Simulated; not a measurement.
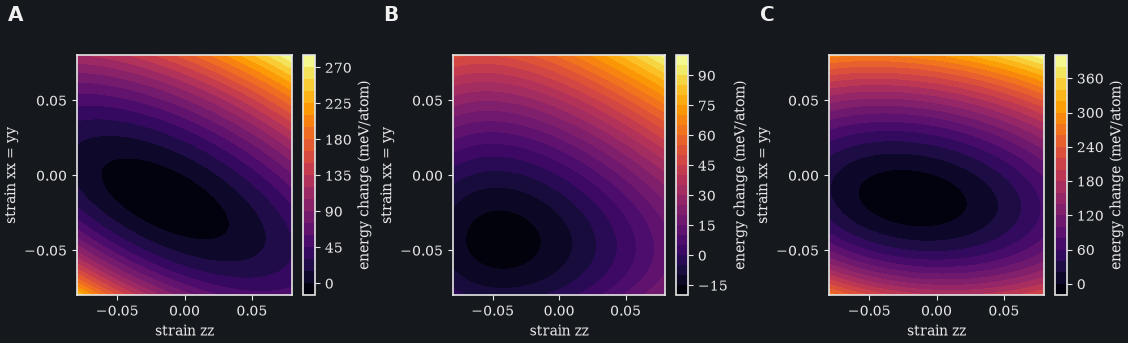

Each panel shows the map of the energy change over strain zz and strain xx = yy for one of these solids: Al₂O₃, P-6m2 (No. 187), 13.5 Å³/atom; CsH, Fm-3m (No. 225), 32.4 Å³/atom; HgF₂, Fm-3m (No. 225), 14.2 Å³/atom.

Calculation: biaxial strain in the xy plane and strain along z of a crystal, fractional coordinates fixed, by plane-wave density functional theory with PAW datasets, free energies less that of the undisturbed cell, pressure positive in compression. Level: LDA, no spin polarisation.

**Which panel belongs to which solid?**

A is HgF₂ (energy change from −7 meV/atom to 284 meV/atom); B is CsH (energy change from −18 meV/atom to 97 meV/atom); C is Al₂O₃ (energy change from −3 meV/atom to 393 meV/atom).

For Al₂O₃, limits of the calculation: odd k mesh can miss points on the zone edge; reference crystal is not relaxed.

For CsH, limits of the calculation: reference crystal is not relaxed.

For HgF₂, limits of the calculation: reference crystal is not relaxed.

Time and hardware: 75 of the runs behind this (LDA single point; inputs of 2 to 5 atoms) took 0.91 to 19 s of wall time each (median 2.5 s), on one thread of Arm Neoverse V1 or Intel Xeon at 2.5 GHz (Skylake/Cascade Lake), where recorded. Some hosts were shared, and the program was a development build.
